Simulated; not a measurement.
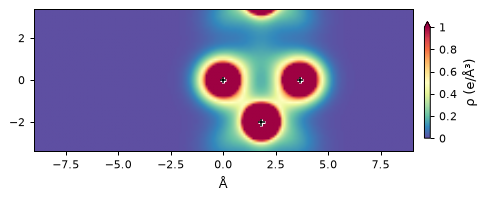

The valence charge density (pseudo) on a plane through atoms (crosses mark nuclei in the plane).

Method: DFT PBE+D3(BJ), scalar-relativistic, plane waves, PAW.

Candidates:
A. MnB₂, a = 2.96 Å, b = 2.96 Å, c = 2.90 Å, α = 90.00°, β = 90.00°, γ = 120.00°. Space group P6/mmm; spin-polarised.
B. Te₂W, a = 3.51 Å, b = 3.51 Å, c = 17.35 Å, α = 90.00°, β = 90.00°, γ = 120.00°. Space group P-6m2; a cell that goes back to a database of computed crystals (as listed there, or changed since), not necessarily the ambient phase.
C. Te₂Mo, a = 3.50 Å, b = 3.50 Å, c = 13.70 Å, α = 90.00°, β = 90.00°, γ = 120.00°. Space group P6₃/mmc; a cell that goes back to a database of computed crystals (as listed there, or changed since), not necessarily the ambient phase; computed without spin polarisation.

**Which system is this?**

Candidate B: Te₂W on the (110) plane of the conventional cell, which holds Te and W. Te–W (2.73 Å): ρ is about 0.47 e/Å³ halfway.

Wall-clock times: PBE+D3(BJ) cell relaxation (2 runs, 3 to 6 atoms), 12 to 49 s each on one thread of Intel Xeon 6975P-C (Granite Rapids); PBE+D3(BJ) single point (3 atoms), 86 s on one thread of Intel Xeon Platinum 8375C (Ice Lake). This isn't a like-for-like benchmark. The hosts were shared with other jobs. The program was a development build.
